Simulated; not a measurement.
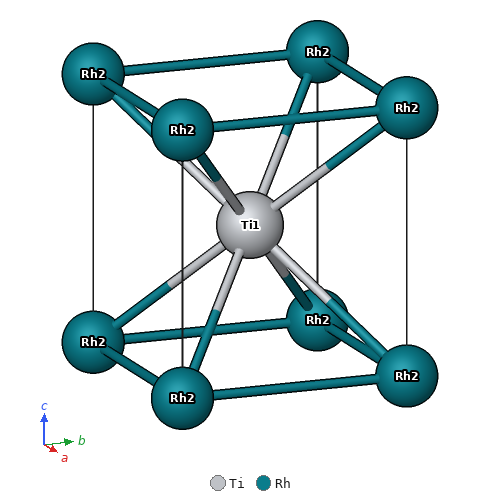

The system is TiRh (P4/mmm, No. 123; 2 atoms in the cell); the picture shows the reference structure. 
- The energy is mapped over the lattice constants a and c of the conventional cell.
- Coordinates scanned: (1) lattice constant a (and b); (2) lattice constant c.
- Nothing is relaxed (symmetry fixes all fractional coordinates).
- Grid: 5 × 5 points.
- Energies are in meV/atom, from the lowest grid point.
- These are results of an electronic-structure code, DFT r2SCAN, scalar-relativistic, plane waves, PAW, not measurements. Settings: cutoff 520 eV, k-mesh 16×16×14 in the order of the run's cell vectors, methfessel-paxton smearing 0.2 eV, no spin polarisation.

Its coordinates:

```yaml
crystal:
  lattice:
    - [2.94897, 0.00000, 0.00000]
    - [0.00000, 2.94897, 0.00000]
    - [0.00000, 0.00000, 3.38429]
  atoms:
    - { symbol: Ti, position: [0.50000, 0.50000, 0.50000] }
    - { symbol: Rh, position: [0.00000, 0.00000, 0.00000] }
```

Range: lattice constant a (and b) from 2.801 to 3.096 Å; lattice constant c from 3.215 to 3.554 Å.

### What landscape does the calculation give?

The lowest grid point is at lattice constant a (and b) = 2.949 Å, lattice constant c = 3.384 Å. It is the only kind of minimum in the scanned range. The highest grid point, lattice constant a (and b) = 2.801 Å, lattice constant c = 3.215 Å, lies 252 meV/atom above the lowest. Round the minimum the valley is strongly tilted: raising lattice constant a (and b) shifts the best value of lattice constant c downwards (coupling k₁₂/√(k₁₁k₂₂) about 0.7).

```csv
"lattice constant c ↓, lattice constant a (and b) →",2.801,2.875,2.949,3.023,3.096
3.554,64,18,29,86,180
3.469,80,14,7,49,129
3.384,116,27,0,24,88
3.300,172,58,8,12,56
3.215,252,109,34,13,36
```

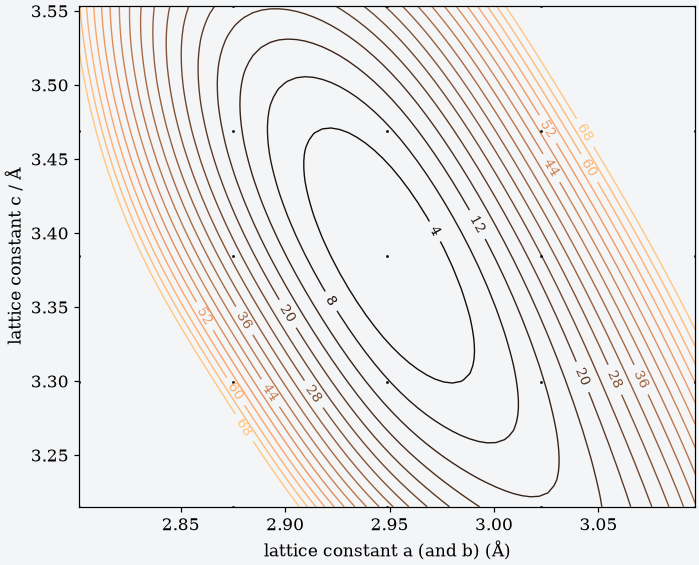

The picture shows contour lines labelled in meV/atom (none above 68), dots at the grid points. Between grid points the surface is interpolated.

The whole map (25 points run) took 5 min on 1 thread of Intel(R) Xeon(R) 6975P-C (Granite Rapids) (shared host).
